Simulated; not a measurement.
System: BN, space group R3m (No. 160).

The given structure:
```yaml
crystal:
  lattice:
    - [-1.25306, -2.17036, 0.00000]
    - [1.25306, -2.17036, 0.00000]
    - [0.00000, 0.00000, 9.88465]
  atoms:
    - { symbol: B, position: [0.00000, 0.00000, 0.50015] }
    - { symbol: B, position: [0.33333, 0.33333, 0.83348] }
    - { symbol: B, position: [0.66667, 0.66667, 0.16681] }
    - { symbol: N, position: [0.00000, 0.00000, 0.83319] }
    - { symbol: N, position: [0.33333, 0.33333, 0.16652] }
    - { symbol: N, position: [0.66667, 0.66667, 0.49985] }
```

How it was computed, with an electronic-structure code: rigid opening of a crystal across a plane by lengthening cell vector c along the normal, one cut a cell, unrelaxed, by plane-wave density functional theory with PAW datasets, free energies less that of the undisturbed cell; scalar-relativistic. Level: PBE with D3(BJ), no spin polarisation.

wave cutoff 420 eV; k mesh 10×10×3; occupations Gaussian; smearing width 0.05 eV; k shift (0, 0, 0) (mesh steps); start relaxed; height of the cut 0 (fraction of cell vector c).

Predict the separation energy and traction against opening. The opening takes the values −0.30, −0.15, 0.00, 0.25, 0.50, 0.75, 1.00, 1.50, 2.00, 3.00, 6.00 Å.

The energy rises on both sides of the starting structure, which is therefore the lowest of these points. The separation energy is 61.6 mJ/m² at opening −0.30 Å and 340.0 mJ/m² at 6.00 Å; the lowest computed point is at opening 0.00 Å (0.0 mJ/m²), in a single well. The traction goes from −4.98 GPa at opening −0.30 Å to 0.05 GPa at 6.00 Å, not monotonically, with a high of 1.81 GPa at 0.50 Å. The greatest sampled traction is 1.81 GPa.

| opening (Å) | separation energy (mJ/m²) | traction (GPa) |
| --- | --- | --- |
| −0.30 | 61.6 | −4.98 |
| −0.15 | 12.3 | −1.83 |
| 0.00 | 0.0 | 0.02 |
| 0.25 | 20.9 | 1.43 |
| 0.50 | 62.9 | 1.81 |
| 0.75 | 107.8 | 1.74 |
| 1.00 | 148.5 | 1.52 |
| 1.50 | 212.2 | 1.04 |
| 2.00 | 254.8 | 0.69 |
| 3.00 | 301.2 | 0.30 |
| 6.00 | 340.0 | 0.05 |

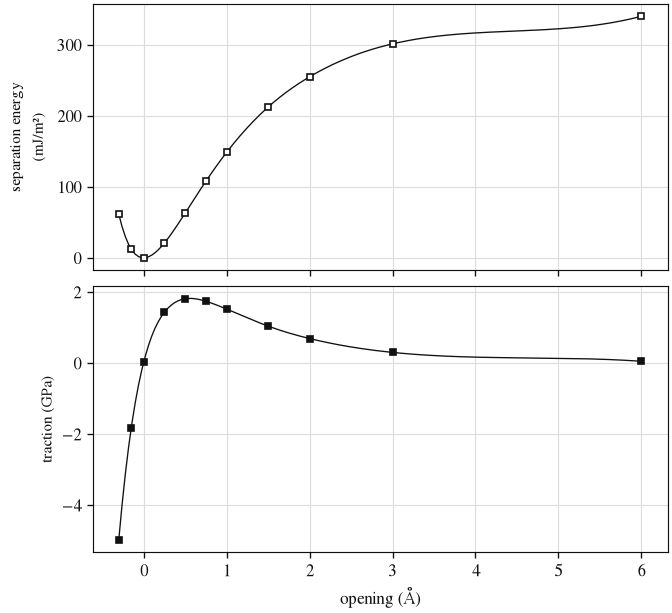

Keep in mind: odd k mesh can miss points on the zone edge.

Timing: 11 of the runs behind this (PBE+D3(BJ) single point; inputs of 6 atoms) took 0.52 to 1.1 s of wall time each (median 0.65 s), on 2 threads of AMD EPYC 9B45 (Zen 5). Launch command: `dft run input.yaml --threads 2 --pin off --max-ram 5120MiB --backend cpu --events-out ev --progress --plain --runs-dir out`. The hosts were shared, so the times are rough. The program was a development build.
